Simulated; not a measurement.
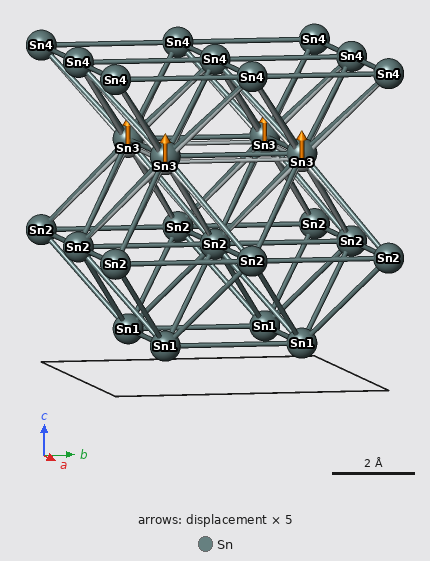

This is a constrained relaxation of a slab of composition Sn (cut from the I4/mmm phase). The starting structure is drawn faded, the final one solid; orange arrows show the displacements, 5 times their true length.

The picture is a ball-and-stick view of the 2 × 2 repeat of the cell, outlined in the plane, without the vacuum, seen slightly off an axis.

Case: clean slab, lower half held. The slab is the (1 1 0) face of Sn. 2 atoms are held fixed.

The calculation used an electronic-structure code, DFT PBEsol, scalar-relativistic, plane waves, PAW.

Input file:
```yaml
crystal:
  lattice:
    - [3.4135078666, 0.0, 0.0]
    - [0.3483379104, 3.3956879502, 0.0]
    - [0.0, 0.0, 23.8617357796]
  atoms:
    - { symbol: Sn, position: [0.5, 0.5, 0.3562188467] }
    - { symbol: Sn, position: [0.0, 0.0, 0.4520729489] }
    - { symbol: Sn, position: [0.5, 0.5, 0.5479270511] }
    - { symbol: Sn, position: [0.0, 0.0, 0.6437811533] }
basis:
  ecutwfc: 420
kpoints:
  mp_grid: { grid: [9, 9, 1] }
hamiltonian:
  xc: pbesol
scf:
  occupations: { method: gaussian, width: 0.1 }
output:
  forces: true
  eigenvalues: true
  write_density: true
  write_potential: true
  elf: true
  volumetric_format: npy
relax:
  adjacent_minimum: "off"
  f_tol: 0.03
  max_steps: 70
  constraints: [{ sites: [0, 1] }]
efield:
  axis: 3
  dipole_correction: true
  ramp_width: 0.04
```

Launched with:
```bash
dft run input.yaml --threads 2 --pin off --max-ram 5120MiB --backend cpu --events-out ev --progress --plain --runs-dir out
```

What did the optimiser do to the structure, and how much energy did it gain?

Answer. The energy falls by 29.3 meV per cell of the calculation in 2 geometry steps. The largest force component left free by the constraints goes from 0.42 to 0.011 eV/Å. The largest move is that of Sn3, 0.14 Å along the normal (+c). The cell doesn't change. Among the contacts that change: Sn2–Sn3 3.235 → 3.339 Å, Sn2–Sn3 (another image) 3.414 → 3.512 Å, Sn3–Sn4 3.235 → 3.141 Å, Sn3–Sn4 (another image) 3.414 → 3.325 Å.

A run of the PBEsol relaxation behind this (4 atoms in its input) needed 35 s of wall time on 2 threads of Intel Xeon Platinum 8488C (Sapphire Rapids), with a peak memory of 0.62 GiB. The host was shared with other jobs. The program was a development build.
